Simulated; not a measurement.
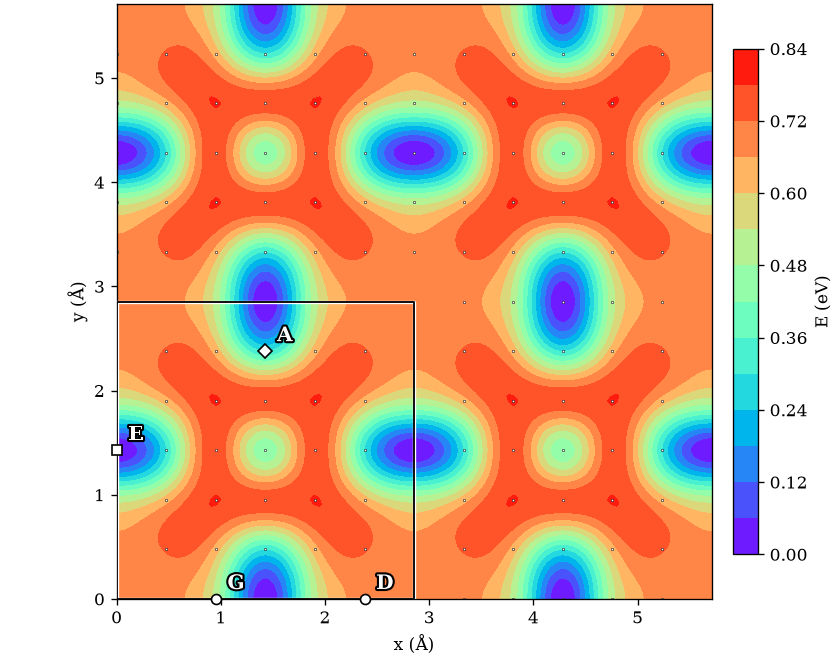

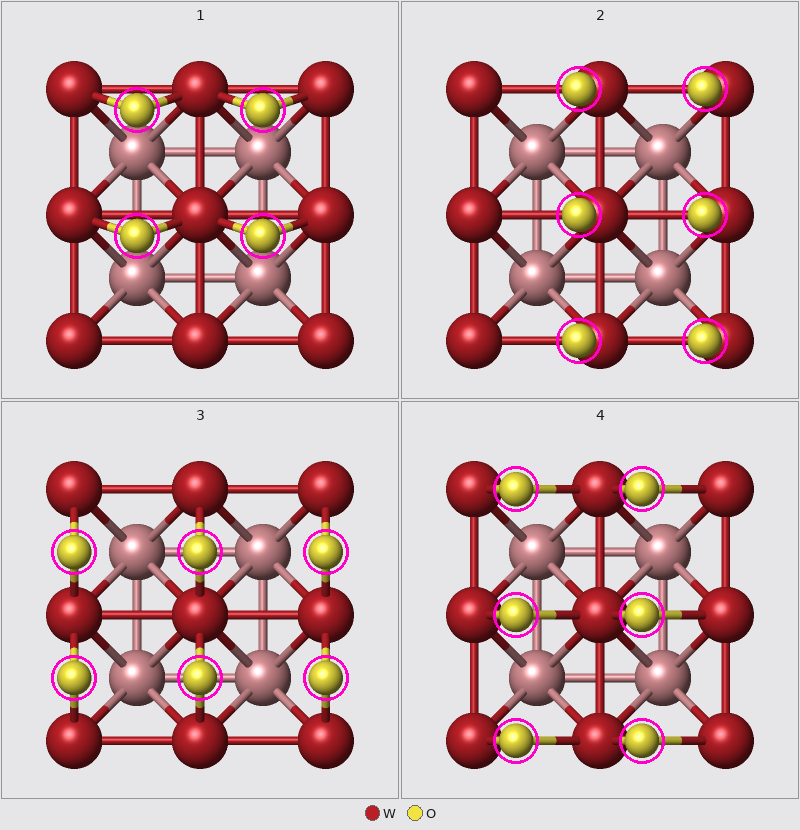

O on a W(100) slab cut from the Fm-3m phase, its upper half relaxed before the scan (3 atoms of substrate and one adsorbate in a 1 × 1 cell). O is moved over the surface cell; relaxed at each place: the height of the adsorbate's atoms; substrate rigid; the origin of the map has the adsorbate above W3. Places are given modulo a cell vector. The map is drawn in real space over the plane of the surface. The grid has 6 × 6 points; 10 points were computed and 26 follow by symmetry. All energies are given in eV relative to the lowest grid point. With one adsorbate in each 1 × 1 cell, its nearest image is 2.9 Å away, so neighbouring adsorbates interact. The runs have no spin polarisation; a magnetic state may lie lower. Method: DFT PBE, scalar-relativistic, plane waves, PAW. Settings: cutoff 420 eV, k-mesh 9×9×1, gaussian smearing 0.1 eV, no spin polarisation.

Drawn: filled contours, dots at the grid points, the outline of one cell of the 2 × 2 shown, lettered points. Between grid points the surface is interpolated. The numbered pictures are the structures at these points, in random order. Rings mark the moved atoms.

Question: Which structure belongs to which point?

Answer: A is structure 1: (3/6, 5/6) of the cell vectors [nearest 2 W at 1.94 Å], 0.30 eV; D is structure 2: (5/6, 0/6) of the cell vectors [nearest 1 W at 1.72 Å], 0.68 eV; E is structure 3: a bridge site between two W atoms, (0/6, 3/6) of the cell vectors, 0.00 eV; G is structure 4: (2/6, 0/6) of the cell vectors [nearest 1 W at 1.76 Å], 0.51 eV.

PAW datasets: the set soft_1.

Time and hardware: a run of the calculation behind this (4 atoms in its input) took 6.5 min on one thread of AMD EPYC 7R43 (Zen 3). The command was `dft run input.yaml --threads 1 --pin off --max-ram 3072MiB --backend cpu --events-out ev --progress --plain --runs-dir out`. The host was shared with other jobs. The program was a development build.
